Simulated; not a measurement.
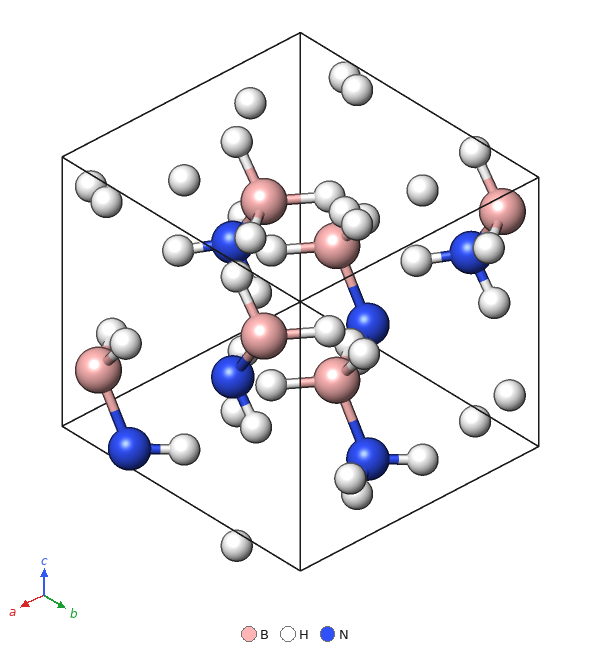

Crystal structure, ball-and-stick style, seen along [111]. The conventional unit cell is drawn as a box.

Size of the cell: a = 6.04 Å, b = 6.51 Å, c = 6.06 Å, α = 90.00°, β = 90.00°, γ = 90.00°.

The composition is BH6N.

Q: To which lattice type does it belong?

A: Base-centred orthorhombic.

Q: Describe the environment of the N atoms.

A: Each N has three H and one B in a distorted tetrahedral arrangement (about 1.0 Å to H, 1.6 Å to B).

Q: To which atoms is each B bonded?

A: Three H and one N in a distorted tetrahedral arrangement (about 1.2 Å to H, 1.6 Å to N).

Q: How far does the bonding extend?

A: The bonds build separate BH6N groups.

Its origin is a structure listed in the Materials Project. Earlier steps of the study may have refined or changed the cell and positions. The program was used for an electronic-structure calculation on it.

Cost: the run behind this (16 atoms in its input) took 16 s (wall time) on one thread of Intel Xeon Platinum 8375C (Ice Lake). The host was shared, so the time is rough. The program was a development build.
